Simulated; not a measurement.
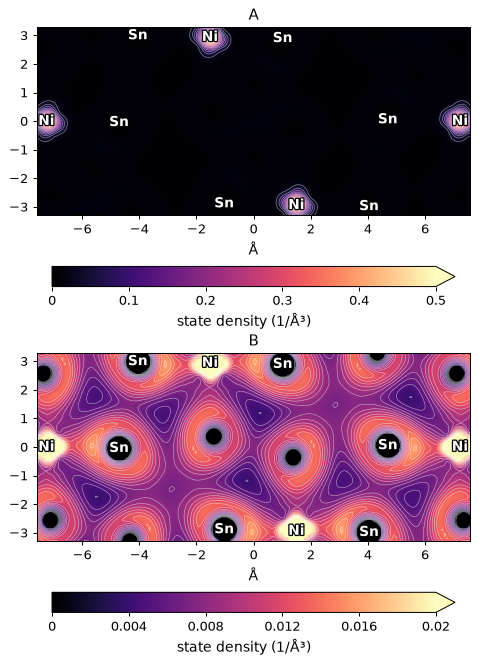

Ni3Sn4: densities of the states in two energy windows, on the (111) plane of the conventional cell.

Space group C2/m; the calculation finds a residual pressure of about −3 GPa at this fixed cell; spin-polarised.

Theory: DFT PBEsol, scalar-relativistic, plane waves, PAW.

In a PAW calculation such maps are meaningful between the atoms, not at the nuclei.

Q: The windows, about the Fermi level, are −7.7 to −3.9 eV and 0.0 to +1.2 eV. Which panel shows which?

A: Panel A: 0.0 to +1.2 eV, the empty states just over the Fermi level, mainly Sn 5p (45 %), Ni 3d (35 %) and Sn 5s (15 %).
Panel B: −7.7 to −3.9 eV, the middle third of the occupied valence band, mainly Sn 5p (40 %), Sn 5s (35 %) and Ni 3d (15 %).
The characters are Löwdin shares on a minimal set of atomic orbitals. At the bottom of an sp band the diffuse p orbitals of such a set take a share of s-like charge between the atoms, so the p share there is overstated.

Of two timed runs behind this (inputs of 7 atoms), the shorter took 11 min of wall time and the longer 16 min, on 2 threads of Arm Neoverse N1. The hosts were shared, so the times are rough. The program was a development build.
